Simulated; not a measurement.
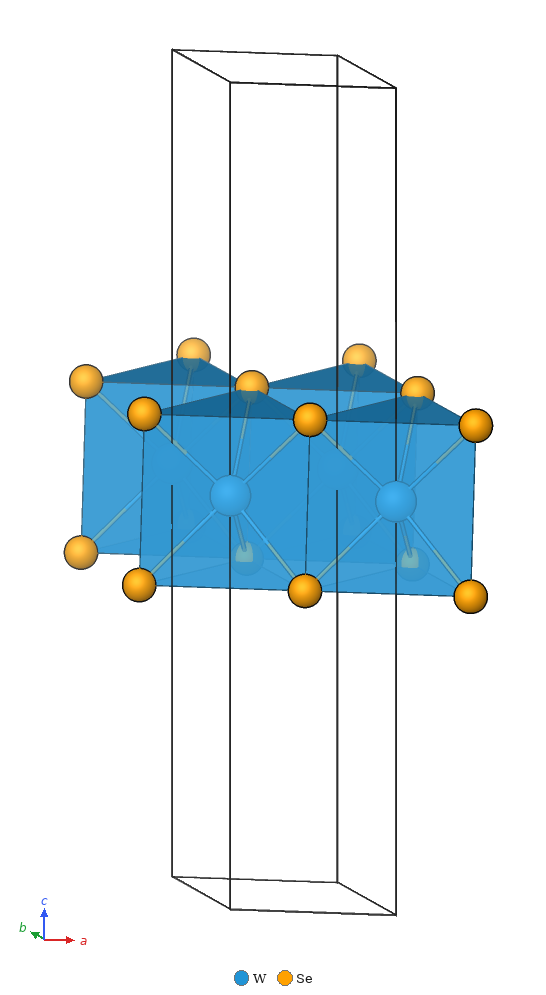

View from the side at a slight tilt, drawn as a polyhedral model. The edges of the simulation cell are marked. A few atoms beyond the faces are included.

WSe$_{2}$, a = 3.31 Å, b = 3.31 Å, c = 16.66 Å, α = 90.00°, β = 90.00°, γ = 120.00°.

The calculation used DFT r2SCAN, scalar-relativistic, plane waves, PAW, with a 500 eV plane-wave basis, a 12×12×2 mesh of k-points, Gaussian smearing of 0.05 eV, no spin polarisation.

### What is the band gap, if any?

A semiconductor at this level, with a gap of 0.79 eV on the k-mesh (the true edges may lie between mesh points, so the gap can be somewhat smaller).

Starting structure: a structure listed in the Materials Project. The cell was then strained or its atoms displaced on purpose. It went into a calculation with the program.

At this level of theory the run's own cell isn't at rest (force components up to 3.5 eV/Å), so its distances can differ from those at equilibrium, the more so the softer the solid.

Cost: the r2SCAN single point behind this (3 atoms in its input) took 34 s of wall time on 2 threads of Arm Neoverse V2, with a peak memory of 0.86 GiB. The host was shared, so the time is rough. The program was a development build.
